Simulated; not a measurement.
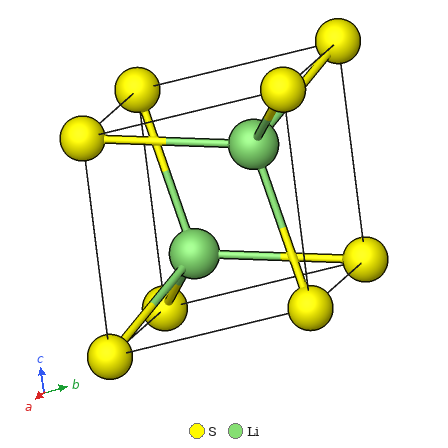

System: Li₂S, space group Fm-3m (No. 225). The picture shows the cell.

The given structure:
```
CELL_PARAMETERS angstrom
0.00000 2.84450 2.84450
2.84450 0.00000 2.84450
2.84450 2.84450 0.00000
ATOMIC_POSITIONS crystal
S 0.00000 0.00000 0.00000
Li 0.75000 0.75000 0.75000
Li 0.25000 0.25000 0.25000
```

Calculation: Born effective charges by linear response at the zone centre, in units of the proton charge, Cartesian axes of the given cell; plane-wave DFT, no spin polarisation. Level: LDA.

k mesh 6×6×6; occupations fixed; potentials built-in PAW; wave cutoff 420 eV; density cutoff 1680 eV; program settings xc grid level 2, xc grid task dfpt_response.

What does the calculation give for the mean Born effective charge of each atom? The cases: S; Li 1; Li 2.

The largest in size is that of S, −1.88 e, and the charges add up to 0.00 e. The charges are isotropic.

```json
{"atom": "S", "mean Born effective charge (e)": "-1.879"}
{"atom": "Li 1", "mean Born effective charge (e)": "0.940"}
{"atom": "Li 2", "mean Born effective charge (e)": "0.940"}
```

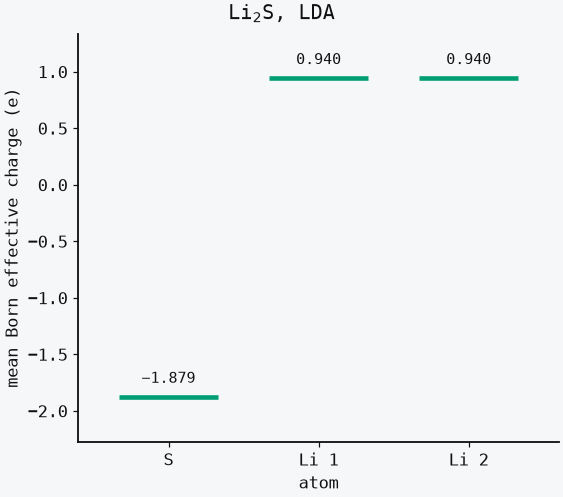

Time and hardware: the LDA phonon run behind this took 9.7 s of wall time on 2 threads of Intel Xeon Platinum 8175M (Skylake/Cascade Lake), with a peak memory of 0.43 GiB. Command: `dft run input.yaml --threads 2 --pin off --max-ram 5632MiB --backend cpu --events-out ev --progress --plain --runs-dir out`. The host was shared, so the time is rough. The program was a development build.
